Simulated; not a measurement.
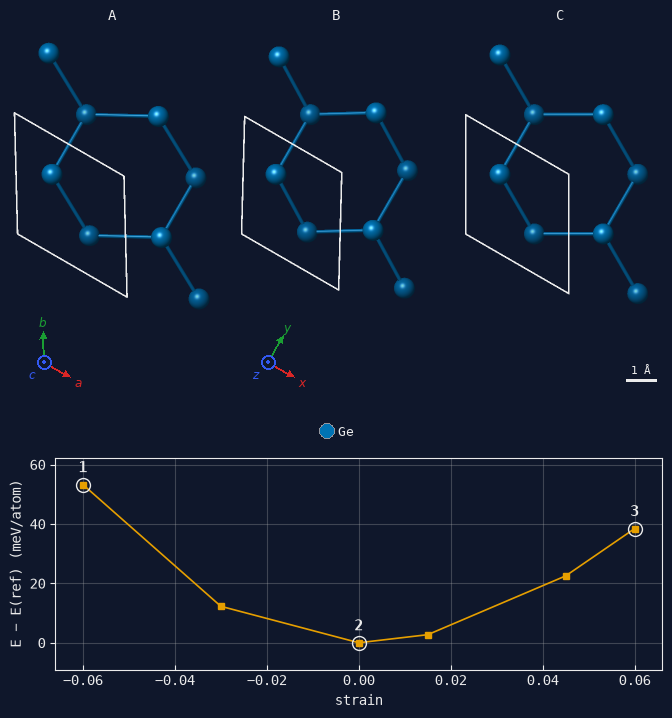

A scan of solid Ge (P6_3/mmc): the cell is strained along x alone, with the atoms kept at their fractional coordinates. x, y and z are the Cartesian axes of the input. The frames are shuffled; the numbered points of the plot belong to them. A ball-and-stick model of the cell of the calculation, repeated 2 × 2 × 1 with one cell outlined, seen along the c axis.

Computed with DFT r2SCAN, scalar-relativistic, plane waves, PAW. Settings: plane-wave cutoff 500 eV; k-point mesh 12 × 12 × 6; occupations gaussian; smearing width 0.03 eV; no spin polarisation. Energies (free energies at the smearing named) are counted from the relaxed crystal.

Q: Match the frames to the points.

A: Point 1 is frame B (the strain −0.06, 53.2 meV/atom); 2 is frame C (the strain 0.00, 0.0 meV/atom); 3 is frame A (the strain 0.06, 38.4 meV/atom). Of the computed points the lowest is at the strain 0.00, 0.0 meV/atom. At the ends of the scan the energy is 53.2 meV/atom (−0.06) and 38.4 meV/atom (0.06). The distortion takes the space group from P6_3/mmc to Cmcm. At the strain −0.06 the cell of the drawing goes a 3.996 → 3.756 Å, b 3.996 → 3.937 Å, γ 120.0° → 118.5°.

Run times: 6 of the runs behind this (r2SCAN single point; inputs of 4 atoms) needed 38 to 81 s of wall time each (median 64 s), on one thread of Arm Neoverse V1. Launch command: `dft run input.yaml --threads 1 --pin off --max-ram 2560MiB --backend cpu --events-out ev --progress --plain --runs-dir out`. The hosts were shared with other jobs. The program was a development build.
